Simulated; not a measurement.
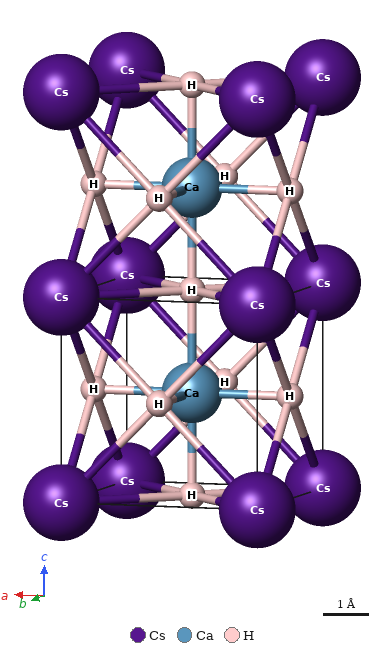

Reference structure: a crystal of CsCaH3 (built on the database structure type) at its r2SCAN-relaxed geometry. Style: ball-and-stick. Shown: the cell of the calculation, repeated 1 × 1 × 2 with one cell outlined, from a free direction.

Method: DFT, HSE06, plane waves, PAW. Set-up: plane-wave cutoff 420 eV; k-point mesh 4 × 4 × 4; occupations fixed; no spin polarisation.

Now this is done to it. The cell is strained by +0.4 % along c and none across it (volume +0.4 %). The atoms were relaxed with r2SCAN under that strain, and this is a single point on that geometry.

What does the calculation give for the changed structure?

Answer. The energy changes by less than 1 meV per atom. The pressure goes from 0.1 to 0.0 GPa. All forces vanish by symmetry. The band gap goes from 4.31 to 4.30 eV. Near-neighbour distances before and after: Ca–H 2.302 → 2.302 to 2.311 Å, Cs–H 3.256 → 3.256 to 3.262 Å. The space group (tolerance 0.01 Å) goes from Pm-3m (No. 221) to P4/mmm (No. 123).

Of two timed runs behind this (HSE06 single point; inputs of 5 atoms), the shorter took 25 s of wall time and the longer 30 s, on 4 threads of Arm Neoverse V1. The hosts were shared, so the times are rough. The program was a development build.
